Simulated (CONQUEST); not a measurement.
Converge calculation, with input and output: Cu2O

Cu2O (P1, 6 atoms in the cell), computed with Kohn-Sham DFT of a periodic cell, PBE, PseudoDojo NC PBE, no spin polarisation (CONQUEST 1.3).

The structure derives from an entry of the Crystallography Open Database. It belongs to a series of runs on one base structure; here: k_mesh = [4, 4, 4].

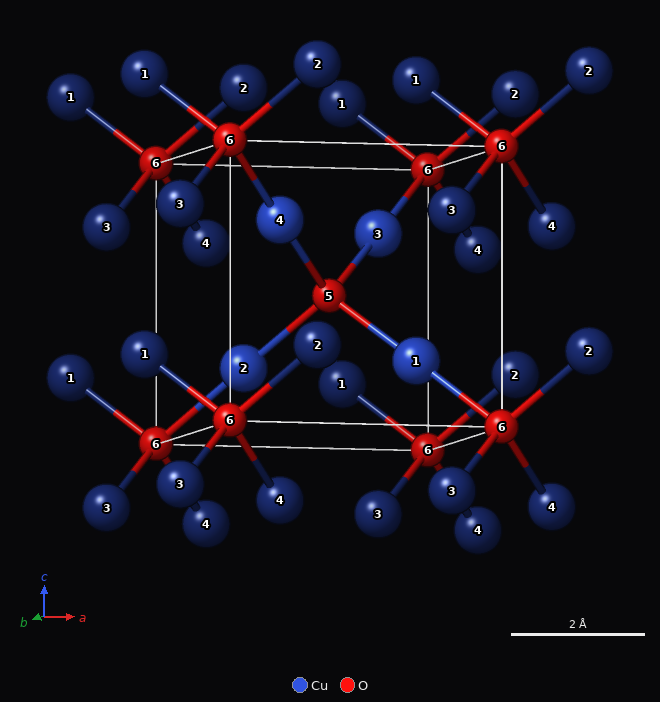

*The structure (ball-and-stick view of the cell of the calculation, seen at an oblique angle; neighbours outside the cell are drawn fainter; atoms are numbered from 1 in the order of the input).*

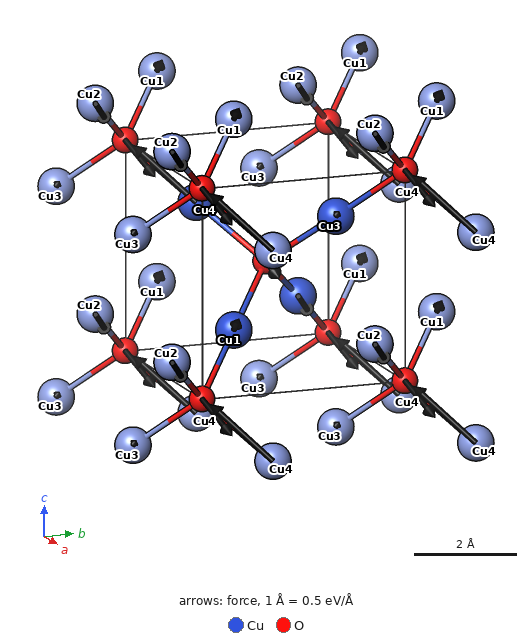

*Forces on the atoms as black arrows (ball-and-stick view of the cell of the calculation, seen slightly off an axis; neighbours outside the cell are drawn fainter; atoms are numbered from 1 in the order of the input).*

The largest act on Cu4 (0.85 eV/Å); O6 (0.57 eV/Å); Cu2 (0.45 eV/Å); O5 (0.37 eV/Å). The geometry is not a stationary point of this energy.

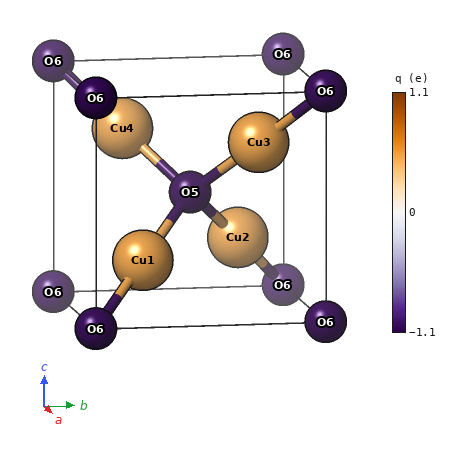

*Mulliken charges, as the colour of each atom (ball-and-stick view of the cell of the calculation, seen slightly off an axis; atoms are numbered from 1 in the order of the input).*

By element: Cu +0.52 to +0.54 and O −1.08 to −1.05 e.

The input that produced these results follows, with the program's output.

## Input
```
IO.Title Cu2O
IO.Coordinates coords.dat
IO.FractionalAtomicCoords T
IO.Iprint 2
IO.Iprint_init 1
General.NumberOfSpecies 2
General.PseudopotentialType hamann
AtomMove.TypeOfRun static
AtomMove.FullStress T
Grid.GridCutoff 150
DM.SolutionMethod diagon
Diag.MPMesh T
Diag.GammaCentred T
Diag.MPMeshX 4
Diag.MPMeshY 4
Diag.MPMeshZ 4
Diag.kT 0.00183747
minE.SCTolerance 1e-6
SC.MaxIters 100
IO.AtomChargeOutput T
%block ChemicalSpeciesLabel
1 63.550 Cu
2 16.000 O
%endblock
```

Command:
```bash
OMP_NUM_THREADS=1 Conquest
```

## What the program printed
```
Simulation cell dimensions:     8.0502 a0 x     8.0502 a0 x     8.0502 a0

      Atomic coordinates (a0)
         Atom         X         Y         Z  Species
            1    6.0543    1.9989    2.0262        1
            2    2.0468    6.0685    2.0613        1
            3    6.0322    6.0575    6.0167        1
            4    2.0279    2.0306    5.9817        1
            5    4.0286    4.0308    4.0194        2
            6    8.0328    8.0370    0.0184        2

         Monkhorst-Pack mesh:   4 x   4 x   4 gamma-centred
        This calculation includes non-local pseudopotentials,
         with a maximum core radius of      7.11619042

    Job title: Cu2O
    Job to be run: static calculation

    Ground state search:
      Support functions represented with PAO basis
      1:1 PAO to SF mapping
      Non-spin-polarised electrons
      Solving for the K matrix using diagonalisation
      Using Fermi-Dirac smearing

    Integration grid size:     48 x   48 x   48

    Integration grid spacing:  0.168 a0 x 0.168 a0 x 0.168 a0

    Number of species:  2
    --------------------------------------------------------
    |   #  mass (au)  Charge (e)  SF Rad (a0)  NSF  Label  |
    --------------------------------------------------------
    |   1     63.550      19.000        7.379   19  Cu     |
    |   2     16.000       6.000        5.199   13  O      |
    --------------------------------------------------------
          SCF tolerance:                 0.00000100
          SCF iterations:               100

    The functional used will be GGA PBE96

           radial cut-off to be used is taken to be max PAO cut-off radius for this species:    7.116190

           greatest ang. mom. for making density from PAOs:  2

           radial cut-off to be used is taken to be max PAO cut-off radius for this species:    4.914330

           greatest ang. mom. for making density from PAOs:  2
    Minimum blocs/proc is     1728. Maximum blocs/proc is     1728
    set_atom_dens: In set_atomic_density, electrons :      88.000000000000
 matrix_size & matrix_size_padH =          102         102

    Screened ion int: energy:    -682.812883973489 Ha

    new_SC_potl: Starting.  Tolerance:  0.10000E-05

    PulayMixSC: Starting Pulay mixing, A_up =  0.500 A_dn =  0.500
    PulayMixSC: Spin non-polarised calculation.
          Harris-Foulkes Energy            :      -791.599590008927180 Ha
          GroundState Energy (E-(1/2)TS)   :      -791.599729711645523 Ha
          Free Energy (E-TS)               :      -791.599869414363866 Ha
          DFT Total Energy                 :      -790.737737927168610 Ha
          Total number of electrons        :        87.999999999999829
    PulayMixSC: Pulay iteration     1 residual:              0.59845E-02
          Harris-Foulkes Energy            :      -791.554055263794908 Ha
          GroundState Energy (E-(1/2)TS)   :      -791.554059639916545 Ha
          Free Energy (E-TS)               :      -791.554064016038069 Ha
          DFT Total Energy                 :      -790.975015527212008 Ha
          Total number of electrons        :        88.000019942594051
    PulayMixSC: Pulay iteration     2 residual:              0.46681E-02
          Harris-Foulkes Energy            :      -791.385839683853646 Ha
          GroundState Energy (E-(1/2)TS)   :      -791.385843274784406 Ha
          Free Energy (E-TS)               :      -791.385846865715166 Ha
          DFT Total Energy                 :      -791.373668051455638 Ha
          Total number of electrons        :        88.000020302472649
    PulayMixSC: Pulay iteration     3 residual:              0.79196E-03
          Harris-Foulkes Energy            :      -791.381850074295812 Ha
          GroundState Energy (E-(1/2)TS)   :      -791.381854111066218 Ha
          Free Energy (E-TS)               :      -791.381858147836738 Ha
          DFT Total Energy                 :      -791.380228260043623 Ha
          Total number of electrons        :        88.000023522530668
    PulayMixSC: Pulay iteration     4 residual:              0.45771E-03
          Harris-Foulkes Energy            :      -791.381941475770418 Ha
          GroundState Energy (E-(1/2)TS)   :      -791.381945686847985 Ha
          Free Energy (E-TS)               :      -791.381949897925438 Ha
          DFT Total Energy                 :      -791.380092117422009 Ha
          Total number of electrons        :        88.000028945644601
    PulayMixSC: Pulay iteration     5 residual:              0.27915E-03
          Harris-Foulkes Energy            :      -791.381481380391051 Ha
          GroundState Energy (E-(1/2)TS)   :      -791.381485517076385 Ha
          Free Energy (E-TS)               :      -791.381489653761719 Ha
          DFT Total Energy                 :      -791.381002786618183 Ha
          Total number of electrons        :        88.000029235685275
    PulayMixSC: Pulay iteration     6 residual:              0.13880E-03
          Harris-Foulkes Energy            :      -791.381330046709422 Ha
          GroundState Energy (E-(1/2)TS)   :      -791.381334109570730 Ha
          Free Energy (E-TS)               :      -791.381338172432038 Ha
          DFT Total Energy                 :      -791.381323748458499 Ha
          Total number of electrons        :        88.000028569317053
    PulayMixSC: Pulay iteration     7 residual:              0.16368E-04
          Harris-Foulkes Energy            :      -791.381329387722758 Ha
          GroundState Energy (E-(1/2)TS)   :      -791.381333455870163 Ha
          Free Energy (E-TS)               :      -791.381337524017567 Ha
          DFT Total Energy                 :      -791.381324713390541 Ha
          Total number of electrons        :        88.000028284016082
    PulayMixSC: Pulay iteration     8 residual:              0.12425E-04
          Harris-Foulkes Energy            :      -791.381327997428798 Ha
          GroundState Energy (E-(1/2)TS)   :      -791.381332067884273 Ha
          Free Energy (E-TS)               :      -791.381336138339861 Ha
          DFT Total Energy                 :      -791.381327954182666 Ha
          Total number of electrons        :        88.000028551075090
    PulayMixSC: Pulay iteration     9 residual:              0.20018E-05
          Harris-Foulkes Energy            :      -791.381328276539648 Ha
          GroundState Energy (E-(1/2)TS)   :      -791.381332346088470 Ha
          Free Energy (E-TS)               :      -791.381336415637293 Ha
          DFT Total Energy                 :      -791.381328249849958 Ha
          Total number of electrons        :        88.000027419722841
    PulayMixSC: Pulay iteration    10 residual:              0.11194E-05
          Harris-Foulkes Energy            :      -791.381328204291776 Ha
          GroundState Energy (E-(1/2)TS)   :      -791.381332273649036 Ha
          Free Energy (E-TS)               :      -791.381336343006296 Ha
          DFT Total Energy                 :      -791.381328188409157 Ha
          Total number of electrons        :        88.000027717957835
    PulayMixSC: Pulay iteration    11 residual:              0.69238E-06
    PulayMixSC: Reached SCF tolerance of  0.69238E-06 after     11 iterations
      | Number of electrons      =        88.000028
      |* band energy as 2Tr[K.H] =      -118.281753400028066 Ha
      |  screened ion-ion energy =      -682.812883973488965 Ha
      |  Ha correction           =         5.592061320549340 Ha
      |  XC correction           =         4.121262302571313 Ha
      | GS Energy as E-(1/2)TS   =      -791.381332273649036 Ha
      | Free Energy as E-TS      =      -791.381336343006296 Ha
      |* Harris-Foulkes energy   =      -791.381328204291776 Ha
      |* DFT total energy        =      -791.381328188409157 Ha
      |  estimated accuracy      =        -0.000000015882620 Ha

    force: Forces on atoms (Ha/a0)
    force:  Atom   X              Y              Z
    force:     1  -0.0019355017   0.0018723700   0.0017032622
    force:     2  -0.0051598309   0.0045322185  -0.0053506390
    force:     3   0.0007372068   0.0004347073   0.0011616554
    force:     4  -0.0093775401  -0.0092910831   0.0099255694
    force:     5   0.0068475955   0.0002009937  -0.0019153781
    force:     6   0.0093665091   0.0026895619  -0.0054507750

    force: Maximum force :        0.00992557(Ha/a0) on atom         4 in z direction
    force: Force Residual:        0.00945237 Ha/a0
    force: Total stress:         -5.54468187     0.37973981    -0.25743774 GPa
                             0.37973981    -5.57990593    -0.25207210
                            -0.25743774    -0.25207210    -5.50163334
    force: Average pressure:      5.54207371 GPa

    force: Finished force
    get_E_and_F: Change in energy during last step of electronic optimisation:  0.72248E-07

    BIBLIOGRAPHY: Please consider citing the following references in the conquest.bib file

    CONQUEST:         Bowler2002pt, Miyazaki2004, Nakata2020
    Basis:            Bowler2019
    DM:               Bowler:2006xr
    Pseudopotentials: Hamann2013, Bowler2019
    XC functional:    Perdew1996
```

## Summary

```json
{"quantity": "outcome", "value": "converged"}
{"quantity": "space group (tolerance 0.01 Å)", "value": "P1 (1)"}
{"quantity": "electrons treated", "value": "88"}
{"quantity": "free energy", "value": "−21534.5832 eV"}
{"quantity": "Fermi energy of the self-consistent step", "value": "−4.418 eV"}
{"quantity": "gap on the k-point mesh", "value": "0.51 eV"}
{"quantity": "pressure", "value": "5.54 GPa"}
{"quantity": "largest force (length of the vector)", "value": "0.849 eV/Å"}
{"quantity": "hardware", "value": "1 thread of AMD EPYC (Zen 3), 24 GiB of memory available, shared host"}
{"quantity": "wall time", "value": "1.7 min"}
{"quantity": "peak memory", "value": "1.2 GiB"}
```

## Remarks

The cell is under a pressure of 5.5 GPa at this level, so it is not at its volume of zero pressure.
